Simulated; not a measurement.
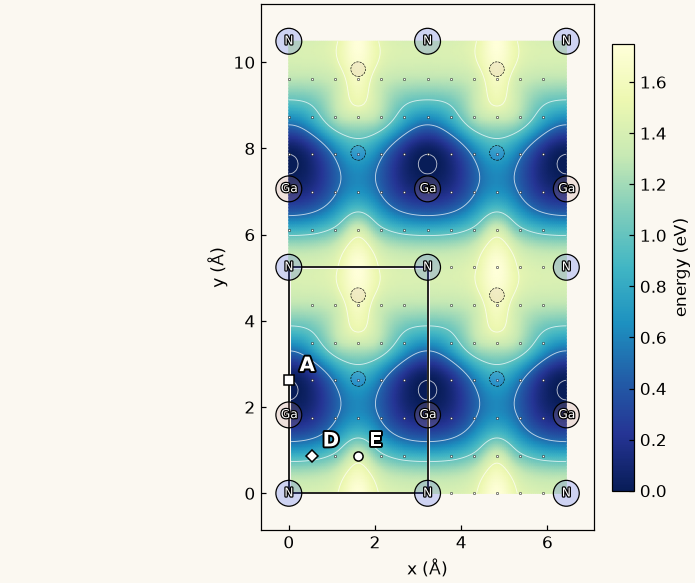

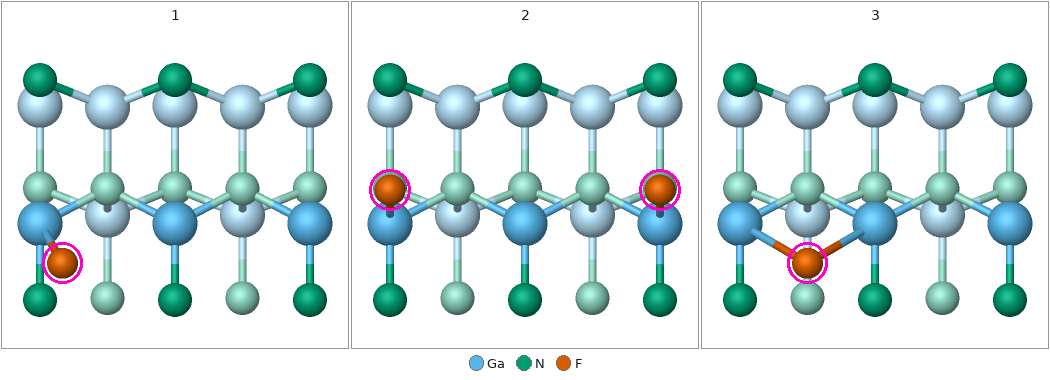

F on a GaN(100) slab cut from the P6_3mc phase, its upper half relaxed before the scan (16 atoms of substrate and one adsorbate in a 2 × 1 cell). F is moved over the surface cell; relaxed at each place: the height of the adsorbate's atoms; substrate rigid; the origin of the map has the adsorbate above N15. Places are given modulo a cell vector. The map is drawn in real space over the plane of the surface. The scan uses a 6 × 6 grid; 24 points were computed and 12 follow by symmetry. Places are given in fractions of the 1 × 1 surface cell. All energies are given in eV relative to the lowest grid point. Level of theory: DFT PBE, scalar-relativistic, plane waves, PAW. Settings: cutoff 420 eV, k-mesh 4×5×1, gaussian smearing 0.05 eV, spin-polarised.

In the figure: a smooth colour map with a few white contour lines, dots at the grid points, labelled circles for the atoms of the top layer and small ones for the second layer, the outline of one cell of the 2 × 2 shown, lettered points. Between grid points the surface is interpolated. The numbered pictures are the structures at these points, in random order. Rings mark the moved atoms.

**Which structure belongs to which point?**

A is structure 2: (0/6, 3/6) of the cell vectors [nearest 1 Ga at 1.85 Å], 0.00 eV; D is structure 1: (1/6, 1/6) of the cell vectors [nearest 1 N at 2.01 Å], 0.89 eV; E is structure 3: a fourfold hollow (Ga–Ga–N–N), (3/6, 1/6) of the cell vectors, 1.39 eV.

PAW datasets: the set soft_1.

Cost: the run behind this (17 atoms in its input) took 72 min of wall time on 4 threads of Intel Xeon Platinum 8259CL (Skylake/Cascade Lake). The command was `dft run input.yaml --threads 4 --pin off --max-ram 12288MiB --backend cpu --events-out ev --progress --plain --runs-dir out`. The host was shared, and the program was a development build.
